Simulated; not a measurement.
```
CELL_PARAMETERS angstrom
0.00000 4.34458 6.31555
7.94641 0.00000 0.00000
0.00000 4.70950 -3.41584
ATOMIC_POSITIONS crystal
Cs 0.00000 0.50000 0.50000
Cs 0.50000 0.00000 0.50000
Pb 0.00000 0.00000 0.00000
Pb 0.50000 0.50000 0.00000
Cl 0.25008 0.24992 0.00017
Cl 0.75008 0.74992 0.00017
Cl 0.00000 0.00017 0.50000
Cl 0.50000 0.50017 0.50000
Cl 0.24992 0.74992 0.99983
Cl 0.74992 0.24992 0.99983
```

Space group C2/m (the run itself found C2); a structure from a database of computed crystals, not necessarily the ambient phase; changed on purpose from its base cell (strain -0.0750 x Voigt [0, 0, 0, 1, 0, 0], atoms carried along).

Method: DFT PBEsol, scalar-relativistic, plane waves, PAW.

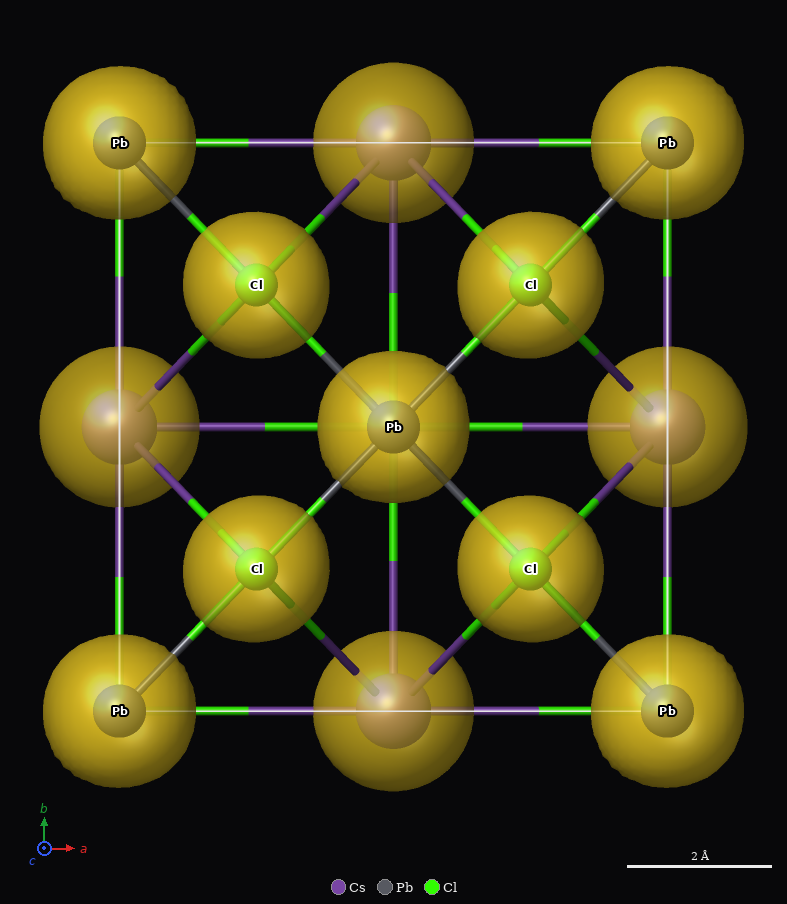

CsPbCl3. Isosurface of the valence electron density at 0.5 e/Å³ (yellow), seen along the c axis. Sticks mark near contacts.

Core electrons are frozen (PAW), and the valence fields are smoothed inside the atomic spheres.

Q: Which contacts does the surface bridge?

A: At this value the density breaks into separate islands; it holds about 65 % of the electrons treated as valence (semicore included). It bridges none of the near contacts. It is pinched off along the shortest Pb–Cl (2.76 Å), Cs–Cl (3.83 Å), Pb–Cl (2.91 Å) and Cs–Cl (3.97 Å) contacts. On the grid the lowest density along these lines, outside the cores, is 0.29 e/Å³ (Pb–Cl, 2.76 Å), 0.04 e/Å³ (Cs–Cl, 3.83 Å), 0.22 e/Å³ (Pb–Cl, 2.91 Å) and 0.03 e/Å³ (Cs–Cl, 3.97 Å).

Time and hardware: the PBEsol single point behind this (5 atoms in its input) needed 72 s of wall time on one thread of Intel Xeon at 2.5 GHz (Skylake/Cascade Lake), with a peak memory of 0.56 GiB. Command: `dft run input.yaml --threads 1 --pin off --max-ram 2560MiB --backend cpu --events-out ev --progress --plain --runs-dir out`. The host was shared, so the time is rough. The program was a development build.
